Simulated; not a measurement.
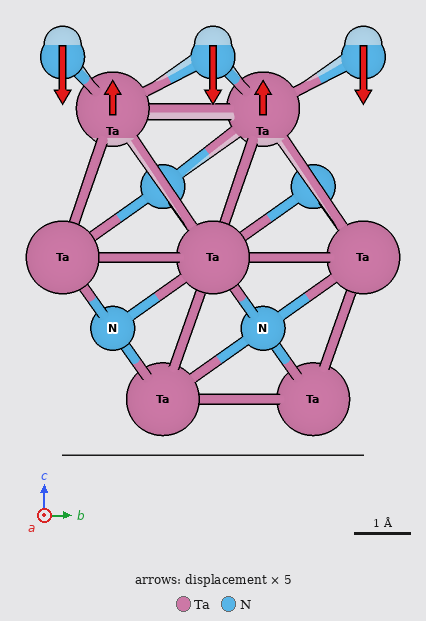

This is a constrained relaxation of a slab of composition TaN (cut from the Fm-3m phase). The starting structure is drawn faded, the final one solid; red arrows show the displacements, 5 times their true length.

The picture is a ball-and-stick view of the cell of the calculation, outlined in the plane, without the vacuum (origin shifted), seen along the a axis.

Case: clean slab, lower planes held. The slab is the (1 1 1) face of TaN. 12 atoms are held fixed.

Theory: DFT PBE+D3(BJ), scalar-relativistic, plane waves, PAW.

Input file:
```yaml
crystal:
  lattice:
    - [6.2014901218, 0.0, 0.0]
    - [-3.1007450609, 5.3706479868, 0.0]
    - [0.0, 0.0, 22.3293693514]
  atoms:
    - { symbol: Ta, position: [0.1666666667, 0.3333333333, 0.3582725456] }
    - { symbol: Ta, position: [0.1666666667, 0.8333333333, 0.3582725456] }
    - { symbol: Ta, position: [0.6666666667, 0.3333333333, 0.3582725456] }
    - { symbol: Ta, position: [0.6666666667, 0.8333333333, 0.3582725456] }
    - { symbol: "N", position: [0.3333333333, 0.1666666667, 0.4149635274] }
    - { symbol: "N", position: [0.3333333333, 0.6666666667, 0.4149635274] }
    - { symbol: "N", position: [0.8333333333, 0.1666666667, 0.4149635274] }
    - { symbol: "N", position: [0.8333333333, 0.6666666667, 0.4149635274] }
    - { symbol: Ta, position: [0.5, 0.5, 0.4716545091] }
    - { symbol: Ta, position: [0.5, 0.0, 0.4716545091] }
    - { symbol: Ta, position: [0.0, 0.5, 0.4716545091] }
    - { symbol: Ta, position: [0.0, 0.0, 0.4716545091] }
    - { symbol: "N", position: [0.6666666667, 0.3333333333, 0.5283454909] }
    - { symbol: "N", position: [0.6666666667, 0.8333333333, 0.5283454909] }
    - { symbol: "N", position: [0.1666666667, 0.3333333333, 0.5283454909] }
    - { symbol: "N", position: [0.1666666667, 0.8333333333, 0.5283454909] }
    - { symbol: Ta, position: [0.8333333333, 0.6666666667, 0.5850364726] }
    - { symbol: Ta, position: [0.8333333333, 0.1666666667, 0.5850364726] }
    - { symbol: Ta, position: [0.3333333333, 0.6666666667, 0.5850364726] }
    - { symbol: Ta, position: [0.3333333333, 0.1666666667, 0.5850364726] }
    - { symbol: "N", position: [0.0, 0.5, 0.6417274544] }
    - { symbol: "N", position: [0.0, 0.0, 0.6417274544] }
    - { symbol: "N", position: [0.5, 0.5, 0.6417274544] }
    - { symbol: "N", position: [0.5, 0.0, 0.6417274544] }
basis:
  ecutwfc: 420
kpoints:
  mp_grid: { grid: [4, 4, 1] }
hamiltonian:
  xc: pbe
  dispersion: d3bj
scf:
  occupations: { method: gaussian, width: 0.1 }
output:
  forces: true
  eigenvalues: true
  write_density: true
  write_potential: true
  elf: true
  volumetric_format: npy
relax:
  adjacent_minimum: "off"
  f_tol: 0.03
  max_steps: 70
  constraints: [{ sites: [0, 1, 2, 3, 4, 5, 6, 7, 8, 9, 10, 11] }]
efield:
  axis: 3
  dipole_correction: true
  ramp_width: 0.04
```

Launched with:
```bash
dft run input.yaml --threads 4 --pin off --max-ram 10240MiB --backend cpu --events-out ev --progress --plain --runs-dir out
```

Which element moves most?

Answer. Nitrogen: up to 0.22 Å, against 0.13 Å for tantalum.

What happened in the run?

Answer. The largest moves, 0.22 Å, are those of N21, N22, N23 and N24. N21 goes along the normal (−c). Largest moves by element: N 0.22 Å, Ta 0.13 Å. The lattice vectors keep their values. Near-neighbour distances that change, for instance: Ta17–N21 2.193 → 2.012 Å, Ta10–Ta18 3.101 → 3.208 Å, N13–Ta17 2.193 → 2.271 Å. Bond angles that change, for instance: Ta17–N23–Ta19 90.0° → 100.8°, Ta17–N16–Ta19 90.0° → 86.1°, Ta10–N16–Ta17 180.0° → 177.3°. Over 4 geometry steps the energy falls by 3.656 eV per cell of the calculation. The largest force component left free by the constraints goes from 5.5 to 0.003 eV/Å.

Cost: a run of the PBE+D3(BJ) relaxation behind this (24 atoms in its input) took 80 s of wall time on 4 threads of Arm Neoverse V1, with a peak memory of 1.7 GiB. The host was shared with other jobs. The program was a development build.
